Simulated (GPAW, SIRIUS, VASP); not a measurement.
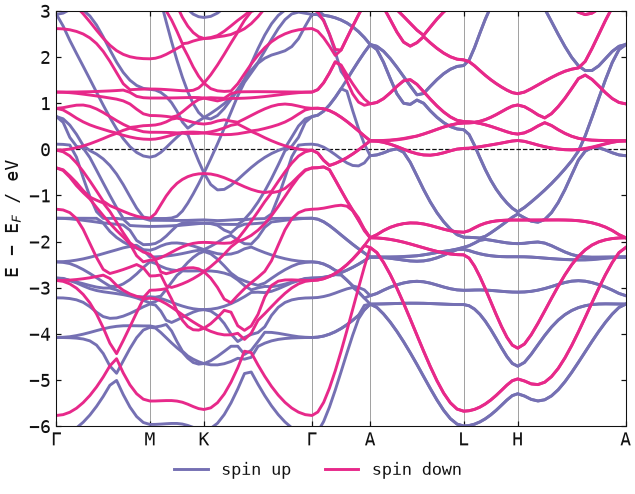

Band structure. Energies are counted from the Fermi level. The path runs straight from each named point to the next.

Which of these calculations gave it?
A. cubic perovskite-type BaZrO₃, space group Pm-3m (No. 221), 5 atoms in the cell (cubic a = 4.189 Å); PBEsol
B. NiAs-type MnSb, space group P6_3/mmc, 4 atoms in the cell, cell squeezed (a = 3.977 Å, c = 5.539 Å (hexagonal axes)); PBEsol
C. cubic perovskite-type SrZrO₃, space group Pm-3m, 5 atoms in the cell (cubic a = 4.132 Å); PBEsol
D. CdI2-type MgBr₂, space group P-3m1 (No. 164), 3 atoms in the cell (a = 3.810 Å, c = 6.260 Å (hexagonal axes)); r2SCAN

B. A metal: bands cross the Fermi level along this path. At A the nearest levels lie 0.14 eV below and 0.18 eV above the Fermi level. A hexagonal (primitive) lattice: the path Γ–M–K–Γ–A–L–H–A runs through the special points of its Brillouin zone.

Method: PBEsol, all-electron FP-LAPW, collinear spin, ferromagnetic start, no spin-orbit coupling, 7×7×5 k mesh, Fermi-Dirac smearing of 0.02 eV (SIRIUS 7.12.0).

The run ends ferromagnetic, with 5.77 μB a cell. Spin-orbit coupling is left out, which matters for Sb. The magnetic state is the one that this start led to; another may lie lower. Bands are joined in order of energy, so crossings between the computed points show as kinks or gaps.

Wall-clock times: r2SCAN band structure in GPAW (3 atoms), 5.8 min on one thread. The hosts were shared, so the times are rough.
